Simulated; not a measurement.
Input

```
crystal:
  lattice:
    - [5.6332473133, -5.6332473133, 5.6332473133]
    - [-5.6332473133, 5.6332473133, 5.6332473133]
    - [-5.6332473133, -5.6332473133, -5.6332473133]
  atoms:
    - { symbol: Ca, position: [0.25, 0.75, 0.0] }
    - { symbol: Zn, position: [0.5, 0.75, 0.75] }
    - { symbol: Zn, position: [0.75, 0.75, 0.5] }
    - { symbol: Zn, position: [0.0, 0.0, 1.0] }
    - { symbol: Zn, position: [0.25, 0.0, 0.75] }
    - { symbol: Zn, position: [0.0, 0.75, 0.25] }
    - { symbol: Zn, position: [0.75, 0.25, 0.0] }
    - { symbol: Zn, position: [0.5, 0.0, 0.5] }
    - { symbol: Zn, position: [0.75, 0.0, 0.25] }
    - { symbol: Zn, position: [0.0, 0.25, 0.75] }
    - { symbol: Zn, position: [0.5, 0.5, 0.0] }
    - { symbol: Zn, position: [0.25, 0.25, 0.5] }
    - { symbol: Zn, position: [0.75, 0.5, 0.75] }
    - { symbol: Zn, position: [0.5, 0.25, 0.25] }
    - { symbol: Zn, position: [0.0, 0.5, 0.5] }
    - { symbol: Zn, position: [0.25, 0.5, 0.25] }
    - { symbol: Se, position: [0.25, 0.0, 0.0] }
    - { symbol: Se, position: [0.5, 0.0, 0.75] }
    - { symbol: Se, position: [0.75, 0.0, 0.5] }
    - { symbol: Se, position: [0.0, 0.25, 0.0] }
    - { symbol: Se, position: [0.25, 0.25, 0.75] }
    - { symbol: Se, position: [0.0, 0.0, 0.25] }
    - { symbol: Se, position: [0.75, 0.5, 0.0] }
    - { symbol: Se, position: [0.5, 0.25, 0.5] }
    - { symbol: Se, position: [0.75, 0.25, 0.25] }
    - { symbol: Se, position: [0.0, 0.5, 0.75] }
    - { symbol: Se, position: [0.5, 0.75, 0.0] }
    - { symbol: Se, position: [0.25, 0.5, 0.5] }
    - { symbol: Se, position: [0.75, 0.75, 0.75] }
    - { symbol: Se, position: [0.5, 0.5, 0.25] }
    - { symbol: Se, position: [0.0, 0.75, 0.5] }
    - { symbol: Se, position: [0.25, 0.75, 0.25] }
  host:
    lattice:
      - [0.0, 2.8166236567, 2.8166236567]
      - [2.8166236567, 0.0, 2.8166236567]
      - [2.8166236567, 2.8166236567, 0.0]
    atoms:
      - { symbol: Zn, position: [0.0, 0.0, 0.0] }
      - { symbol: Se, position: [0.75, 0.75, 0.75] }
basis:
  ecutwfc: 420
  xc_grid: 2
kpoints:
  mp_grid: { grid: [2, 2, 2], shift: [0.5, 0.5, 0.5] }
hamiltonian:
  xc: pbesol
scf:
  occupations: { method: gaussian, width: 0.02 }
output:
  forces: true
  stress: false
  eigenvalues: true
  charged_corrections: { defect_position: [0.25, 0.75, 0.0] }
  write_density: true
  write_potential: true
  elf: true
  volumetric_format: npy
relax:
  adjacent_minimum: "off"
  f_tol: 0.03
  max_steps: 40
```

Command:

```sh
dft run input.yaml --threads 8 --pin off --max-ram 16384MiB --backend cpu --events-out ev --progress --plain --runs-dir out
```

The fields are those of the run's last geometry, not of the input's.

The calculation used DFT PBEsol, scalar-relativistic, plane waves, PAW.

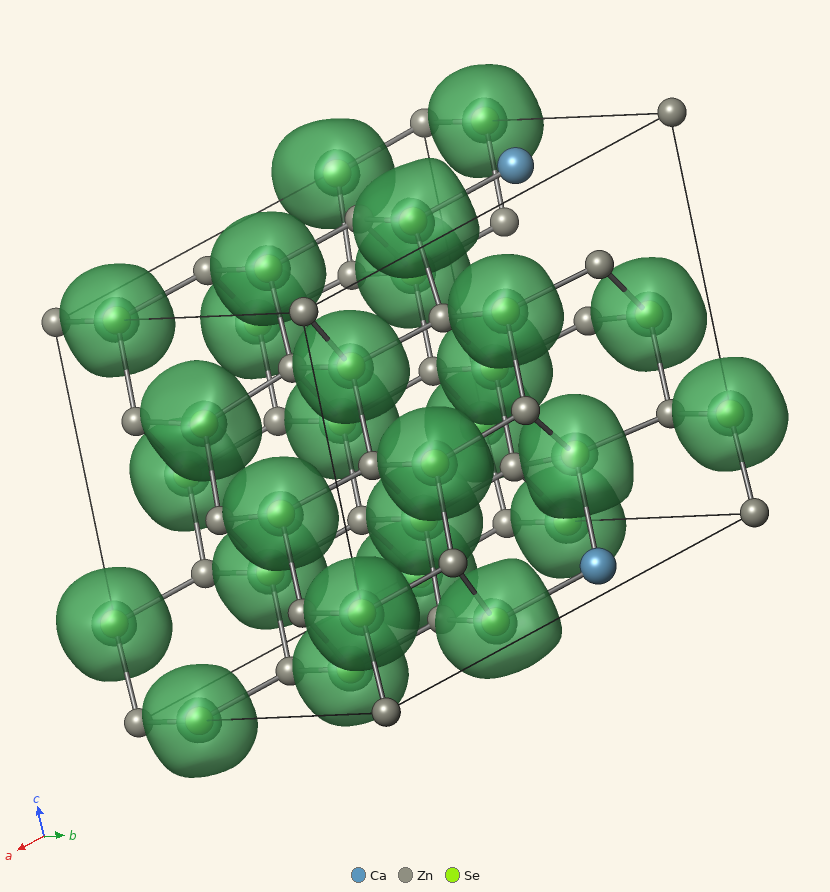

CaZn$_{15}$Se$_{16}$ (cell with a defect). Isosurface of the ELF at 0.6 (green), seen at an oblique angle. Core shells and regions of very low density are left out. Sticks mark near contacts.

Where are the electrons localised?

The ELF exceeds this value in 16 regions wrapped around Se (the valence shell of each), counted in one cell of 32 atoms. Any copies at cell faces, edges or corners count once. Profiles from the grid: Zn–Se (2.41 Å): the ELF is about 0.55 at the midpoint. Ca–Se (2.72 Å): the ELF is about 0.45 at the midpoint; a closed-shell, largely ionic contact.

Time and hardware: the PBEsol relaxation behind this (32 atoms in its input) took 52 s on 8 threads of Arm Neoverse V1, with a peak memory of 2.2 GiB. The machine was shared, so the time is rough. The program was a development build.
